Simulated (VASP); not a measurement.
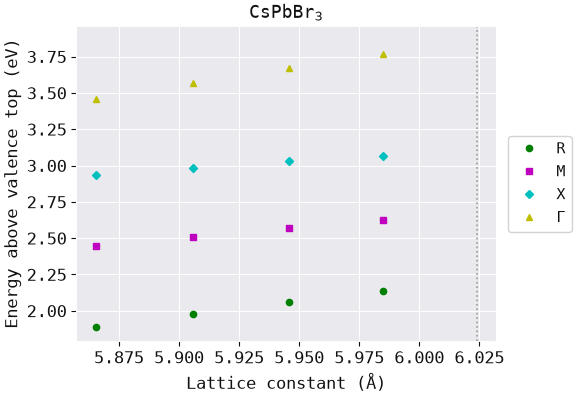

Lowest conduction level at each named k point, counted from the valence-band top at R. One run is left out (dotted line).

System: cubic perovskite-type CsPbBr₃, space group Pm-3m, 5 atoms in the cell. The cell is scaled uniformly. Method: r2SCAN, VASP PAW PBE potentials, release 64 (Pb_d, Cs_sv, Br), no spin polarisation, no spin-orbit coupling, 4×4×4 k mesh, 520 eV cutoff (VASP 6.6.1).

| cell | R (eV) | M (eV) | X (eV) | Γ (eV) |
| --- | --- | --- | --- | --- |
| a = 5.865 Å | 1.89 | 2.44 | 2.94 | 3.46 |
| a = 5.906 Å | 1.98 | 2.51 | 2.99 | 3.57 |
| a = 5.946 Å | 2.06 | 2.57 | 3.03 | 3.67 |
| a = 5.985 Å | 2.14 | 2.63 | 3.07 | 3.77 |

What does the missing run, at a = 6.024 Å, give?

Fits through the other points against the logarithm of the volume give 2.22 eV at R, 2.69 eV at M, 3.11 eV at X and 3.87 eV at Γ (straight lines). The run itself gives 2.21, 2.68, 3.10 and 3.86 eV, within 0.01 eV of the estimates.

The PAW data sets were made with another functional. Spin-orbit coupling is left out, which matters for Pb and Br. CsPbBr3 is cubic only at high temperature; at room temperature it is distorted.

Time and hardware: 5 timed runs behind this (r2SCAN equation of state; inputs of 5 atoms) took 85 s to 1.9 min of wall time each (median 1.7 min), on 2 MPI ranks of Intel Xeon 6975P-C (Granite Rapids). Launch command: `mpirun -np 2 vasp_std > vasp.out`. The hosts were shared with other jobs.
